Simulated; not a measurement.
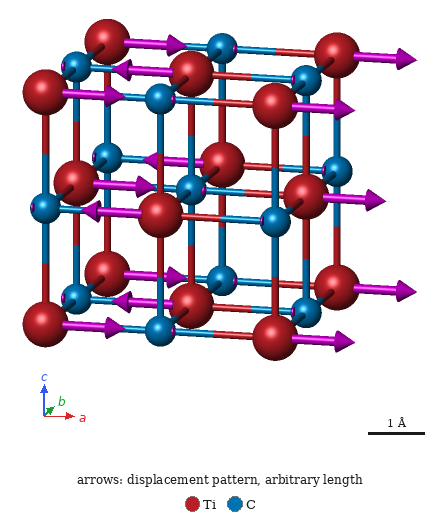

One vibrational mode of solid TiC at the zone centre of a doubled cell. The purple arrows give the relative displacements of the atoms. A ball-and-stick model of the conventional cell (2 times the calculation's cell), seen slightly off an axis. Lengths and directions refer to the drawn axes.

These are results of an electronic-structure code, DFT PBEsol, scalar-relativistic, plane waves, PAW, not measurements.

Input file:
```yaml
crystal:
  lattice:
    - [0.0, -2.1466854843, -2.1466854843]
    - [0.0, 2.1466854843, -2.1466854843]
    - [4.2933709686, 0.0, 0.0]
  atoms:
    - { symbol: Ti, position: [0.5, 0.5, 0.5] }
    - { symbol: Ti, position: [0.0, 0.0, 0.0] }
    - { symbol: C, position: [0.5, 0.5, 0.0] }
    - { symbol: C, position: [0.0, 0.0, 0.5] }
basis:
  ecutwfc: 420
kpoints:
  mp_grid: { grid: [20, 20, 14] }
hamiltonian:
  xc: pbesol
scf:
  occupations: { method: gaussian, width: 0.15 }
output:
  eigenvalues: true
phonons:
  method: fd
  supercell: [1, 1, 1]
  amplitude: 0.02
  eigenvectors: true
  dielectric: false
```

Run as
```bash
dft run input.yaml --threads 2 --pin off --max-ram 5120MiB --backend cpu --events-out ev --progress --plain --runs-dir out
```

Q: What mode is this, and where does it lie in the spectrum?

A: This is a non-degenerate mode at 11.0 THz, level 2 of 5, counted from below (the three translations aside). All motion is along a; atoms of one kind move against one another, with no net shift of any sublattice; it stretches short C–Ti bonds (2.15 Å). It changes sign from one half of the doubled cell to the other: it belongs to the zone boundary, q = (0, 1/2, 1/2) in the reciprocal vectors of the undoubled cell.

Time and hardware: the PBEsol phonon run behind this took 2.2 min on 2 threads of Arm Neoverse V2, with a peak memory of 1.1 GiB. The host was shared, and the program was a development build.
